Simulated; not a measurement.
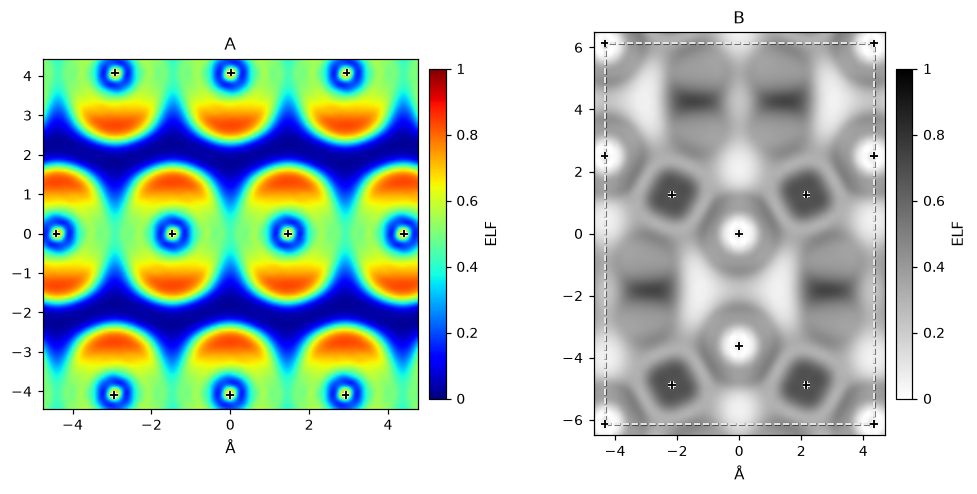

The ELF of 2 systems, each on a plane through atoms (crosses mark nuclei in the plane).

Level of theory: DFT PBE+D3(BJ), scalar-relativistic, plane waves, PAW.

System 1: SrGe12Pt4, the (011) plane of the conventional cell. Space group Im-3; a generated structure, not necessarily the stable one.

```yaml
crystal:
  lattice:
    - [8.67173, 0.00000, 0.00000]
    - [0.00000, 8.67173, 0.00000]
    - [0.00000, 0.00000, 8.67173]
  atoms:
    - { symbol: Sr, position: [0.00000, 0.00000, 0.00000] }
    - { symbol: Sr, position: [0.50000, 0.50000, 0.50000] }
    - { symbol: Ge, position: [0.14471, 0.50000, 0.34954] }
    - { symbol: Ge, position: [0.64471, 0.00000, 0.84954] }
    - { symbol: Ge, position: [0.15046, 0.64471, 0.00000] }
    - { symbol: Ge, position: [0.65046, 0.14471, 0.50000] }
    - { symbol: Ge, position: [0.00000, 0.15046, 0.35529] }
    - { symbol: Ge, position: [0.50000, 0.65046, 0.85529] }
    - { symbol: Ge, position: [0.64471, 0.00000, 0.15046] }
    - { symbol: Ge, position: [0.14471, 0.50000, 0.65046] }
    - { symbol: Ge, position: [0.15046, 0.35529, 0.00000] }
    - { symbol: Ge, position: [0.65046, 0.85529, 0.50000] }
    - { symbol: Ge, position: [0.00000, 0.15046, 0.64471] }
    - { symbol: Ge, position: [0.50000, 0.65046, 0.14471] }
    - { symbol: Ge, position: [0.35529, 0.00000, 0.15046] }
    - { symbol: Ge, position: [0.85529, 0.50000, 0.65046] }
    - { symbol: Ge, position: [0.00000, 0.84954, 0.35529] }
    - { symbol: Ge, position: [0.50000, 0.34954, 0.85529] }
    - { symbol: Ge, position: [0.35529, 0.00000, 0.84954] }
    - { symbol: Ge, position: [0.85529, 0.50000, 0.34954] }
    - { symbol: Ge, position: [0.84954, 0.35529, 0.00000] }
    - { symbol: Ge, position: [0.34954, 0.85529, 0.50000] }
    - { symbol: Ge, position: [0.34954, 0.14471, 0.50000] }
    - { symbol: Ge, position: [0.84954, 0.64471, 0.00000] }
    - { symbol: Ge, position: [0.50000, 0.34954, 0.14471] }
    - { symbol: Ge, position: [0.00000, 0.84954, 0.64471] }
    - { symbol: Pt, position: [0.25000, 0.25000, 0.25000] }
    - { symbol: Pt, position: [0.75000, 0.75000, 0.75000] }
    - { symbol: Pt, position: [0.25000, 0.75000, 0.25000] }
    - { symbol: Pt, position: [0.75000, 0.25000, 0.75000] }
    - { symbol: Pt, position: [0.75000, 0.25000, 0.25000] }
    - { symbol: Pt, position: [0.25000, 0.75000, 0.75000] }
    - { symbol: Pt, position: [0.25000, 0.25000, 0.75000] }
    - { symbol: Pt, position: [0.75000, 0.75000, 0.25000] }
```

System 2: I, the (110) plane of the conventional cell. Space group C2/m; a cell that goes back to a database of computed crystals (as listed there, or changed since), not necessarily the ambient phase; computed without spin polarisation.

```
CELL_PARAMETERS angstrom
1.41864 0.00000 4.51737
0.00000 -7.26858 0.00000
1.66807 0.00000 -2.41857
ATOMIC_POSITIONS crystal
I 0.00000 0.50000 0.50000
I 0.50000 0.00000 0.50000
```

Match each panel to its system.

Panel A is system 2, I: the plane holds I. I–I (2.94 Å): the ELF is about 0.45 at the midpoint. Panel B is system 1, SrGe12Pt4: the plane holds Ge and Pt. Ge–Pt (2.51 Å): the ELF is about 0.45 at the midpoint.

Run times: of two timed runs behind this (PBE+D3(BJ) cell relaxation), the shorter needed 2.9 min of wall time and the longer 3.9 min, on 1 to 4 threads of Arm Neoverse N1 or Intel Xeon at 2.5 GHz (Skylake/Cascade Lake). Launch command of the longer: `dft run input.yaml --threads 1 --pin off --max-ram 2560MiB --backend cpu --events-out ev --progress --plain --runs-dir out`. The hosts were shared, and the program was a development build.
